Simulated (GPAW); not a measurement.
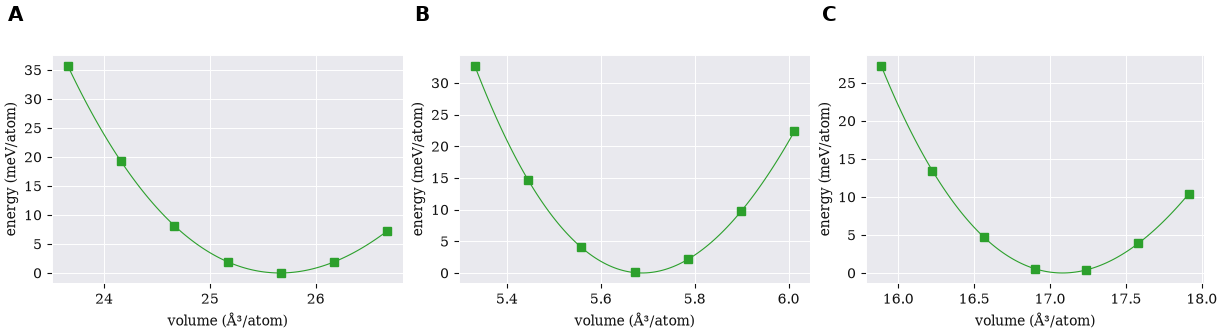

Each panel shows the energy against volume for one of these solids: C, Fd-3m (No. 227); InP, F-43m (No. 216); SrO, Fm-3m (No. 225).

Computed with GPAW 26.7.0: PAW DFT in plane waves, on a grid or in atomic orbitals, no spin polarisation; energies at scaled volumes of the given cell, shape and fractions fixed, counted from the fit's minimum, third-order Birch-Murnaghan fit. Level: BLYP with D3(BJ).

Which panel belongs to which solid?

A is InP (energy from 0.00 meV/atom to 35.70 meV/atom, V0 25.66 Å³/atom, B0 62.4 GPa); B is C (energy from 0.07 meV/atom to 32.66 meV/atom, V0 5.688 Å³/atom, B0 423 GPa); C is SrO (energy from 0.38 meV/atom to 27.23 meV/atom, V0 17.08 Å³/atom, B0 90.4 GPa).

Timing: 3 timed runs behind this (BLYP+D3(BJ) equation of state; inputs of 2 atoms) took 55 to 68 s of wall time each, on one thread of Arm Neoverse V1 or Arm Neoverse V2. The hosts were shared, so the times are rough.
